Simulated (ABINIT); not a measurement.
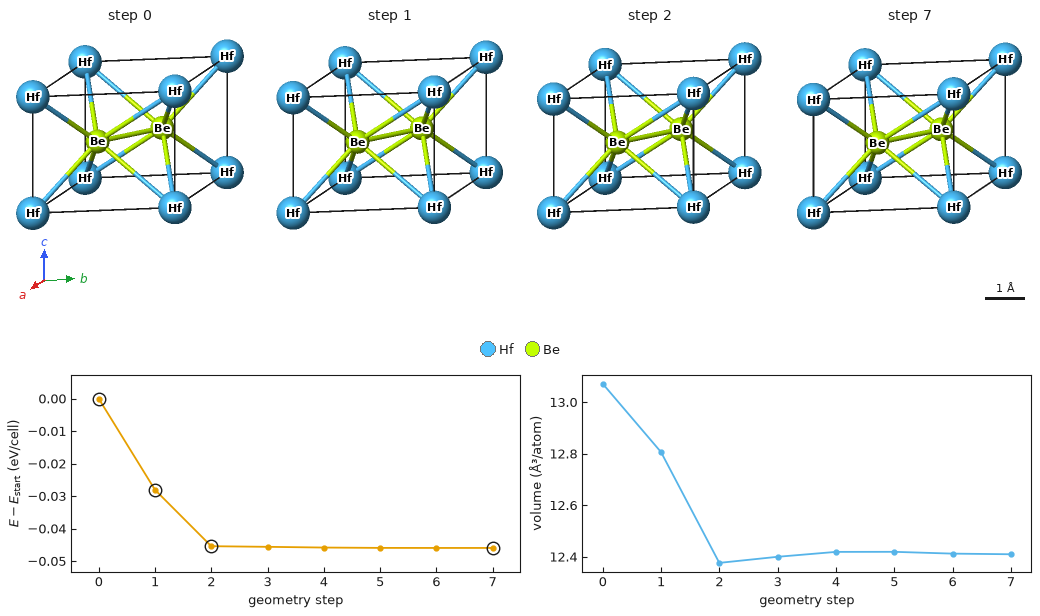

Frames of a relaxation of solid HfBe$_{2}$ (set up in P6/mmm), marked on the history of the run. The picture is a ball-and-stick view of the cell of the calculation, seen slightly off an axis.

The run lets cell and atoms move.

Method: ABINIT 10.8.3, Kohn-Sham DFT of a periodic cell, LDA, PseudoDojo NC SR LDA v0.4.1 standard.

Input
```
pp_dirpath "./"
pseudos "Hf.upf, Be.upf"

acell 7.1422224053 7.1422224052 5.9903528245
rprim
     1.0000000000     0.0000000000     0.0000000000
    -0.5000000000     0.8660254038     0.0000000000
     0.0000000000     0.0000000000     1.0000000000
ntypat 2
znucl 72 4
natom 3
typat 1 2 2
chkprim 0
chksymtnons 0
tolsym 1.0e-6
xred
            0.0            0.0            0.0
            2/3            1/3            1/2
            1/3            2/3            1/2

ecut 44.0
ecutsm 0.5

kptopt 1
ngkpt 6 6 6
nshiftk 1
shiftk 0.0 0.0 0.0

ixc 7

nband 14
occopt 3
tsmear 0.00183747

nstep 80
tolvrs 1.0e-12

iomode 3
prteig 0
prtebands 0
prtwf 0
prtden 0

ionmov 2
optcell 2
ntime 50
tolmxf 2.0e-5
dilatmx 1.08
```

Run as
```bash
abinit run.abi > log 2>&1
```

Q: Describe the path.

A: No atom moves by more than 0.005 Å relative to the cell. The drawn cell changes as follows: a = b 3.780 → 3.732 Å (−1.3 %), c 3.170 → 3.087 Å (−2.6 %); the volume changes by −5.1 %. Some distances before and after: Hf–Hf 3.170 → 3.087 Å, Be–Hf 2.697 → 2.650 Å, Be–Be 2.182 → 2.155 Å. The space group stays P6/mmm (No. 191). After 7 geometry steps the energy has fallen by 45.9 meV per cell of the calculation. All forces vanish by symmetry, so only the cell relaxes. The pressure goes from −6.68 to 0.00 GPa. Cost: 6 min on 1 thread of Arm Neoverse V1, on a shared host, peak memory 0.1 GiB. From step 0 to 1: volume −2.0 %, energy −28.1 meV per cell of the calculation. From step 1 to 2: volume −3.4 %, energy −17.3 meV per cell of the calculation. From step 2 to 7: volume +0.3 %, energy −0.5 meV per cell of the calculation.
